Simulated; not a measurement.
# What a change does: single-point calculation on MoIr$_{3}$

System: MoIr$_{3}$ (P6₃/mmc, 8 atoms in the cell).
Method of run A: DFT PBE, scalar-relativistic, plane waves, PAW, spin-polarised.

The structure comes from a database or a generator, so it may or may not be a known phase. Text and figures count atoms from 1; the logs count them from 0 in places.

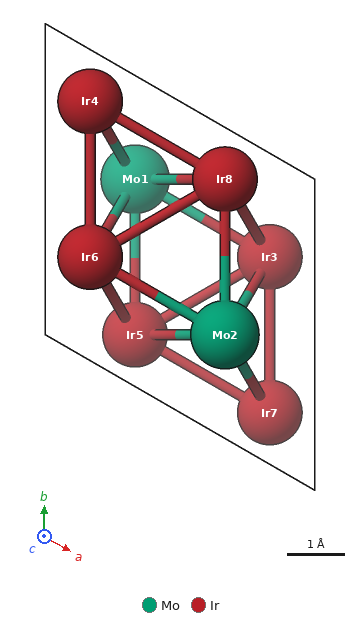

Figure 1. The structure as given in the input (ball-and-stick view of the cell of the calculation, along the c axis; atoms are numbered from 1 in the order of the input). Near neighbours in the crystal (not all of them lie inside the picture): Mo has 12 Ir at 2.73 to 2.77 Å; Ir has 8 Ir at 2.73 to 2.77 Å and 4 Mo at 2.73 to 2.77 Å.

**The input, run A**
```yaml
crystal:
  lattice:
    - [5.532719937, 0.0, 0.0]
    - [-2.7663599685, 4.7914760175, 0.0]
    - [0.0, 0.0, 4.4218103415]
  atoms:
    - { symbol: Mo, position: [0.3333333333, 0.6666666667, 0.25], spin: 1.0 }
    - { symbol: Mo, position: [0.6666666667, 0.3333333333, 0.75], spin: 1.0 }
    - { symbol: Ir, position: [0.8334846818, 0.6669693637, 0.25], spin: 1.0 }
    - { symbol: Ir, position: [0.1665153182, 0.8334846818, 0.75], spin: 1.0 }
    - { symbol: Ir, position: [0.3330306363, 0.1665153182, 0.25], spin: 1.0 }
    - { symbol: Ir, position: [0.1665153182, 0.3330306363, 0.75], spin: 1.0 }
    - { symbol: Ir, position: [0.8334846818, 0.1665153182, 0.25], spin: 1.0 }
    - { symbol: Ir, position: [0.6669693637, 0.8334846818, 0.75], spin: 1.0 }
basis:
  ecutwfc: 420
kpoints:
  mp_grid: { grid: [6, 6, 4] }
hamiltonian:
  xc: pbe
scf:
  occupations: { method: gaussian, width: 0.1 }
  lower_state_search: "off"
output:
  forces: true
  stress: true
  eigenvalues: true
  populations: true
magnetization:
  spin_polarized: true
```

Command:
```bash
dft run input.yaml --threads 1 --pin off --max-ram 2560MiB --backend cpu --events-out ev --progress --plain --runs-dir out
```

Hardware: 1 thread of Intel Xeon @ 2.50GHz (Skylake/Cascade Lake), 32 GiB of memory available, shared host.

**Output, shortened to warnings, some set-up lines, iterations and results (run A)**
```
WARN: the starting moments were not kept: the SCF closed with an absolute magnetisation of 4.4e-6 μB, where they sum to 8 μB in size (8 sites). That is at most 0.1 of that sum. Measured as dr2_m measures the in/out step, that magnetisation stands 9.3e-13 eV from none, at or under the dr2_threshold of 1.0e-7 eV: it is no larger than a step whose dr2_m would equal this threshold. The system may …
Basis set: ecut = 420 eV, 2283 PW (Γ), exchange–correlation on 80×80×60 points (8 copies of the dense FFT grid, shifted against one another)
Symmetry: 24 space group operations
k-points: 21 of 144
Initial density: superposition of atomic densities (chi_scale 0.1, normalization cell)
[...]
SCF iter   1: F=—  HF=-81530.709231 eV  |F-HF|=—  |Δ(HF+E_count)|=         —  Δρ=8.85e-2 (↑8.85e-2 ↓6.51e-2)  dr2=2.98e1  dr2_m=3.02e0  M=1.041 μB ∫|m|=1.126 μB  β_m=0.30  …
SCF iter   2: F=—  HF=-81527.369458 eV  |F-HF|=—  |Δ(HF+E_count)|=    3.34e0  Δρ=5.80e-2 (↑5.80e-2 ↓3.51e-2)  dr2=5.38e0  dr2_m=1.54e0  M=0.959 μB ∫|m|=1.030 μB  β_m=0.30  …
SCF iter   3: F=—  HF=-81526.617028 eV  |F-HF|=—  |Δ(HF+E_count)|=   7.52e-1  Δρ=3.85e-2 (↑3.85e-2 ↓2.31e-2)  dr2=1.17e0  dr2_m=8.09e-1  M=0.844 μB ∫|m|=0.909 μB  β_m=0.30  …
SCF iter   4: F=—  HF=-81526.582590 eV  |F-HF|=—  |Δ(HF+E_count)|=   3.44e-2  Δρ=2.31e-2 (↑2.22e-2 ↓2.31e-2)  dr2=1.06e0  dr2_m=4.27e-1  M=0.747 μB ∫|m|=0.802 μB  β_m=0.30  …
SCF iter   5: F=—  HF=-81526.559318 eV  |F-HF|=—  |Δ(HF+E_count)|=   2.33e-2  Δρ=1.70e-2 (↑1.47e-2 ↓1.70e-2)  dr2=1.67e-1  dr2_m=2.50e-1  M=0.563 μB ∫|m|=0.617 μB  β_m=0.30  …
[... 6 lines ...]
SCF iter  12: F=—  HF=-81526.643392 eV  |F-HF|=—  |Δ(HF+E_count)|=   3.06e-5  Δρ=1.45e-5 (↑1.45e-5 ↓1.26e-5)  dr2=8.12e-8  dr2_m=1.90e-7  M=0.000 μB ∫|m|=0.002 μB  β_m=0.95  …
SCF iter  13: F=-81526.643392 eV  HF=-81526.643392 eV  |F-HF|=6.42e-9  |Δ(HF+E_count)|=   2.02e-7  Δρ=3.41e-6 (↑3.41e-6 ↓3.12e-6)  dr2=2.54e-9  dr2_m=1.12e-8  M=-0.000 μB …
SCF iter  14: F=-81526.643392 eV  HF=-81526.643392 eV  |F-HF|=4.37e-11  |Δ(HF+E_count)|=   1.47e-8  Δρ=5.12e-7 (↑5.12e-7 ↓4.27e-7)  dr2=9.81e-11  dr2_m=2.17e-10  M=-0.000 μB …
SCF iter  15: F=-81526.643392 eV  HF=-81526.643392 eV  |F-HF|=5.82e-11  |Δ(HF+E_count)|=  2.62e-10  Δρ=7.14e-8 (↑5.95e-8 ↓7.14e-8)  dr2=1.58e-11  dr2_m=2.76e-12  M=0.000 μB …
SCF 1 converged in 15 iterations: F = -81526.643392 eV  dr2 = 1.58e-11
SCF converged after 15 iterations
Magnetization: 0.0000 μB (65.0000 up, 65.0000 down)
Absolute magnetization: 0.0000 μB (∫|ρ↑−ρ↓|, with the PAW one-centre terms)
Spin contamination: 0.0000 ħ² per cell (⟨S²⟩ above its minimum at these occupations)
Per-site moments (μB) at R_I (Å): [(-5.823955556434808e-7, 1.1254261418819687), (-5.823955559852941e-7, 1.1254261418819689), (3.9721064383890545e-7, 1.1247254588226336), (3.972106439725584e-7, 1.1247254588226336), (3.9721064389036726e-7, 1.1247254588226334), (3.9721064378349663e-7, …
Free energy (F): -81526.643392 eV
Harris-Foulkes:  -81526.643392 eV  (|F-HF|=5.82e-11)
Internal energy: -81526.615805 eV  (E = F + TS)
E sigma→0 (E₀):  -81526.629599 eV
Entropy (-TS):   -0.027588 eV (-3.448 meV/atom)
Fermi energy:    24.343872 eV
--- Per-component energies (eV) ---
  E_band       = -674.241435
  E_kinetic    = 4614.335144
  E_local      = -8203.681947  (includes V_loc(G=0)·N_el)
  E_nonlocal   = 717.066188
  E_hartree    = 3067.262533
  E_xc         = -1975.612754
  E_vxc        = -2259.751744  (∫ρ·V_xc dr)
  E_paw        = -61741.128456  (= ΣΔE_a)
  E_vpaw       = -1676.734687  (= ΣTr[D̂ρ^β])
  E_aug_tail   = 0.000419  (compensation charges beyond the density's cutoff)
  E_ewald      = -18004.856933
  E_smearing   = -0.027588  (= −TS)
  E_closure    = 0.000000  (closes the sum)
  Σ components = -81526.643392   (vs F -81526.643392, Δ=0.00e0)
--- Forces (eV/Å), atoms counted from 1 ---
  atom   1  Mo     0.00000000    -0.00000000     0.00000000
  atom   2  Mo     0.00000000     0.00000000     0.00000000
  atom   3  Ir    -0.00000000    -0.01243991     0.00000000
  atom   4  Ir     0.01077328    -0.00621996     0.00000000
  atom   5  Ir     0.01077328     0.00621996     0.00000000
  atom   6  Ir    -0.00000000     0.01243991     0.00000000
  atom   7  Ir    -0.01077328     0.00621996     0.00000000
  atom   8  Ir    -0.01077328    -0.00621996     0.00000000
  max |Σ_I F_I| component: 1.91e-17 eV/Å
--- Stress (GPa, compression-positive) ---
       -0.085864      -0.000000       0.000000
        0.000000      -0.085864       0.000000
        0.000000       0.000000      -0.345466
  P = ⅓ Tr σ = -0.1724 GPa (-1.724 kbar)
--- Löwdin populations: 8 sites ---
  site symbol       q [e]    m [muB]
     0     Mo     14.0954    -0.0000
     1     Mo     14.0954    -0.0000
     2     Ir     16.7330     0.0000
     3     Ir     16.7330     0.0000
     4     Ir     16.7330     0.0000
     5     Ir     16.7330     0.0000
     6     Ir     16.7330     0.0000
     7     Ir     16.7330     0.0000
  spilling = 0.010856 (of n_electrons = 130.000000)
```

The input of run B differs as follows (lines with − go, lines with + come):
```diff
-    - [5.532719937, 0.0, 0.0]
-    - [-2.7663599685, 4.7914760175, 0.0]
-    - [0.0, 0.0, 4.4218103415]
+    - [5.48699937, 0.0, 0.0]
+    - [-2.74349969, 4.75188085, 0.0]
+    - [0.0, 0.0, 4.38500023]
-    - { symbol: Mo, position: [0.3333333333, 0.6666666667, 0.25], spin: 1.0 }
-    - { symbol: Mo, position: [0.6666666667, 0.3333333333, 0.75], spin: 1.0 }
-    - { symbol: Ir, position: [0.8334846818, 0.6669693637, 0.25], spin: 1.0 }
-    - { symbol: Ir, position: [0.1665153182, 0.8334846818, 0.75], spin: 1.0 }
-    - { symbol: Ir, position: [0.3330306363, 0.1665153182, 0.25], spin: 1.0 }
-    - { symbol: Ir, position: [0.1665153182, 0.3330306363, 0.75], spin: 1.0 }
-    - { symbol: Ir, position: [0.8334846818, 0.1665153182, 0.25], spin: 1.0 }
-    - { symbol: Ir, position: [0.6669693637, 0.8334846818, 0.75], spin: 1.0 }
+    - { symbol: Mo, position: [0.33333333, 0.66666667, 0.25] }
+    - { symbol: Mo, position: [0.66666667, 0.33333333, 0.75] }
+    - { symbol: Ir, position: [0.83299999, 0.66599998, 0.25] }
+    - { symbol: Ir, position: [0.16700001, 0.83299999, 0.75] }
+    - { symbol: Ir, position: [0.33400002, 0.16700001, 0.25] }
+    - { symbol: Ir, position: [0.16700001, 0.33400002, 0.75] }
+    - { symbol: Ir, position: [0.83299999, 0.16700001, 0.25] }
+    - { symbol: Ir, position: [0.66599998, 0.83299999, 0.75] }
-  populations: true
-magnetization:
-  spin_polarized: true
```

What does this change do to the results?

With the same functional and potentials, run B lies 9.6 meV per atom higher. The pressure goes from −0.17 to 8.77 GPa. The largest force goes from 0.012 to 0.118 eV/Å. The volume per atom goes from 14.65 to 14.29 Å³. The SCF takes 6 iterations against 15. The plane waves at Γ go from 2283 to 2253. On the same kind of shared host run B took about 0.19 times as long. The two runs start from different initial densities, which also moves the count.

**Output, shortened to warnings, some set-up lines, iterations and results (run B)**
```
Basis set: ecut = 420 eV, 2253 PW (Γ), exchange–correlation on 80×80×60 points (8 copies of the dense FFT grid, shifted against one another)
Symmetry: 24 space group operations
k-points: 21 of 144
Initial density: superposition of atomic densities (neutral atoms: chi_scale 0, normalization atom), corrected by the library's trained network
[...]
SCF iter   1: F=—  HF=-81526.549921 eV  |F-HF|=—  |Δ(HF+E_count)|=         —  Δρ=7.93e-3  dr2=2.34e-2  ethr=1.77e-3  ⟨swp⟩=5.0  Hψ=5317  notcnv=0
SCF iter   2: F=—  HF=-81526.561550 eV  |F-HF|=—  |Δ(HF+E_count)|=   1.16e-2  Δρ=4.64e-3  dr2=8.37e-3  ethr=1.80e-5  ⟨swp⟩=1.9  Hψ=2143  notcnv=0
SCF iter   3: F=—  HF=-81526.566374 eV  |F-HF|=—  |Δ(HF+E_count)|=   4.82e-3  Δρ=3.90e-4  dr2=1.01e-4  ethr=6.44e-6  ⟨swp⟩=2.0  Hψ=2212  notcnv=0
SCF iter   4: F=—  HF=-81526.566396 eV  |F-HF|=—  |Δ(HF+E_count)|=   2.19e-5  Δρ=7.60e-5  dr2=7.38e-6  ethr=7.81e-8  ⟨swp⟩=2.0  Hψ=2256  notcnv=0
SCF iter   5: F=—  HF=-81526.566435 eV  |F-HF|=—  |Δ(HF+E_count)|=   3.85e-5  Δρ=2.74e-5  dr2=7.77e-7  ethr=5.68e-9  ⟨swp⟩=2.6  Hψ=2421  notcnv=0
SCF iter   6: F=-81526.566435 eV  HF=-81526.566435 eV  |F-HF|=8.61e-9  |Δ(HF+E_count)|=   1.29e-7  Δρ=4.77e-6  dr2=2.26e-8  ethr=7.69e-11  ⟨swp⟩=7.2  Hψ=5862  notcnv=0
SCF 1 converged in 6 iterations: F = -81526.566435 eV  dr2 = 2.26e-8
SCF converged after 6 iterations
Free energy (F): -81526.566435 eV
Harris-Foulkes:  -81526.566435 eV  (|F-HF|=8.61e-9)
Internal energy: -81526.539856 eV  (E = F + TS)
E sigma→0 (E₀):  -81526.553145 eV
Entropy (-TS):   -0.026579 eV (-3.322 meV/atom)
Fermi energy:    25.100562 eV
--- Per-component energies (eV) ---
  E_band       = -587.982798
  E_kinetic    = 4623.668986
  E_local      = -7992.695993  (includes V_loc(G=0)·N_el)
  E_nonlocal   = 717.797450
  E_hartree    = 3002.763043
  E_xc         = -1979.021310
  E_vxc        = -2264.370839  (∫ρ·V_xc dr)
  E_paw        = -61742.028870  (= ΣΔE_a)
  E_vpaw       = -1677.905242  (= ΣTr[D̂ρ^β])
  E_aug_tail   = 0.000412  (compensation charges beyond the density's cutoff)
  E_ewald      = -18157.023574
  E_smearing   = -0.026579  (= −TS)
  E_closure    = 0.000000  (closes the sum)
  Σ components = -81526.566435   (vs F -81526.566435, Δ=0.00e0)
--- Forces (eV/Å), atoms counted from 1 ---
  atom   1  Mo     0.00000000    -0.00000000     0.00000000
  atom   2  Mo    -0.00000000     0.00000000     0.00000000
  atom   3  Ir    -0.00000000     0.11801583     0.00000000
  atom   4  Ir    -0.10220471     0.05900792     0.00000000
  atom   5  Ir    -0.10220471    -0.05900792     0.00000000
  atom   6  Ir     0.00000000    -0.11801583     0.00000000
  atom   7  Ir     0.10220471    -0.05900792     0.00000000
  atom   8  Ir     0.10220471     0.05900792     0.00000000
  max |Σ_I F_I| component: 4.16e-17 eV/Å
--- Stress (GPa, compression-positive) ---
        8.776344       0.000000       0.000000
        0.000000       8.776344       0.000000
        0.000000       0.000000       8.754436
  P = ⅓ Tr σ = 8.7690 GPa (87.690 kbar)
```

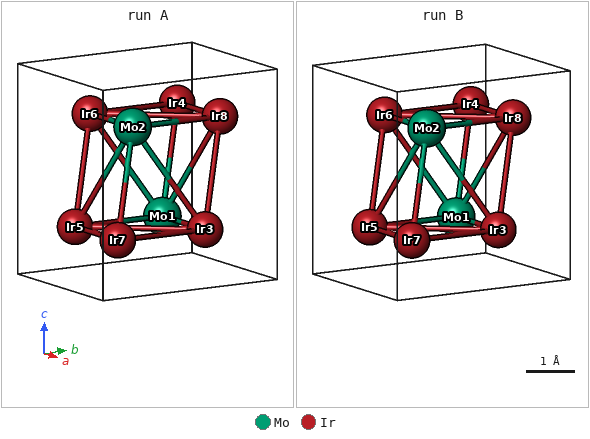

Figure 2. The two input geometries at one scale (ball-and-stick view of the cell of the calculation, seen slightly off an axis). The largest moves relative to the cell, 0.005 Å, are those of Ir3, Ir4, Ir5, Ir6, Ir7 and Ir8. Mo stays in place. (The mean shift of all atoms is removed.) The volume changes by −2.5 %, with a = b 5.533 → 5.487 Å (−0.8 %), c 4.422 → 4.385 Å (−0.8 %). Among the contacts that change: Ir3–Ir5 2.769 → 2.738 Å, Mo1–Ir4 2.728 → 2.703 Å, Mo1–Ir3 2.766 → 2.744 Å, Ir3–Ir4 2.727 → 2.707 Å.

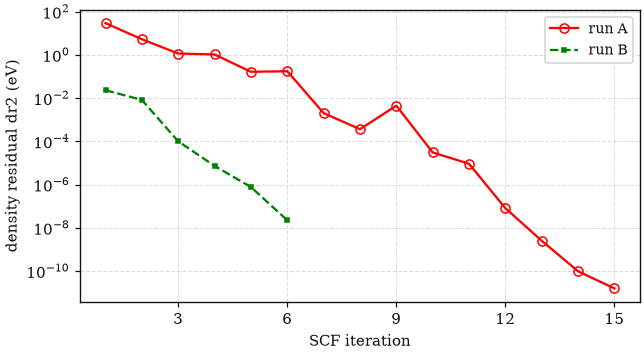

Figure 3. Convergence of the two runs: density residual dr2 against the SCF iteration. Run A takes 15 iterations in all, and run B takes 6.

**The two runs side by side**

| quantity | run A | run B |
| --- | --- | --- |
| outcome | converged | converged |
| free energy per atom (eV) | −10190.8304 | −10190.8208 |
| energy per atom, smearing taken to zero (eV) | −10190.8287 | −10190.8191 |
| gap on the mesh (eV) | 0.00 | 0.00 |
| net moment of the cell (μB) | 0.00 | – |
| absolute moment of the cell (μB) | 0.00 | – |
| pressure (GPa) | −0.17 | 8.77 |
| volume per atom (Å³) | 14.65 | 14.29 |
| largest force (eV/Å) | 0.012 | 0.118 |
| SCF iterations | 15 | 6 |
| irreducible k-points | 21 | 21 |
| plane waves at Γ | 2283 | 2253 |
| wall time (shared host) | 38 s | 7.3 s |

For both runs: Spin–orbit coupling is left out, which matters for Ir. For run A: Warnings: starting moments were lost or changed. For run B: The cell is under a pressure of 8.8 GPa at this level, so it is not at its volume of zero pressure.
